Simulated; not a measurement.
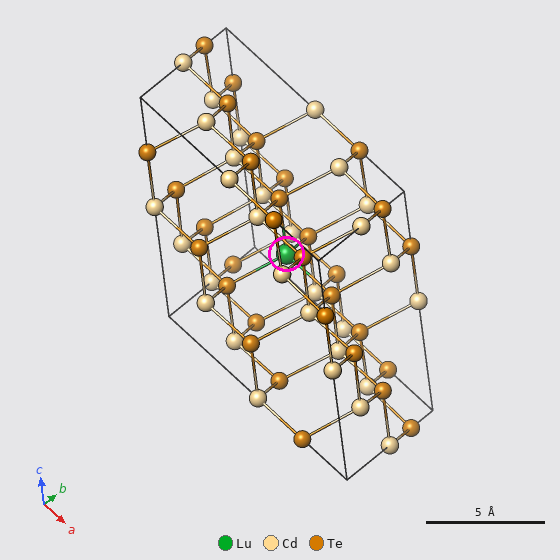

Ball-and-stick representation of a periodic structure, projected slightly off an axis. One supercell is framed, with atoms on its boundary repeated. The host is CdTe, in a cell of 32 sites, and the cell is neutral. A ring marks the defect's site.

**Which defect is modelled here, and what are its neighbours?**

Lutetium on a cadmium site (a substitutional impurity). It is bonded to four Te in a tetrahedral arrangement at about 2.9 Å.

The atoms were relaxed in the host's cell with DFT r2SCAN, scalar-relativistic, plane waves, PAW.

A run of the r2SCAN relaxation behind this (32 atoms in its input) took 15 min on 8 threads of Arm Neoverse V2, with a peak memory of 11 GiB. The machine was shared, so the time is rough. The program was a development build.
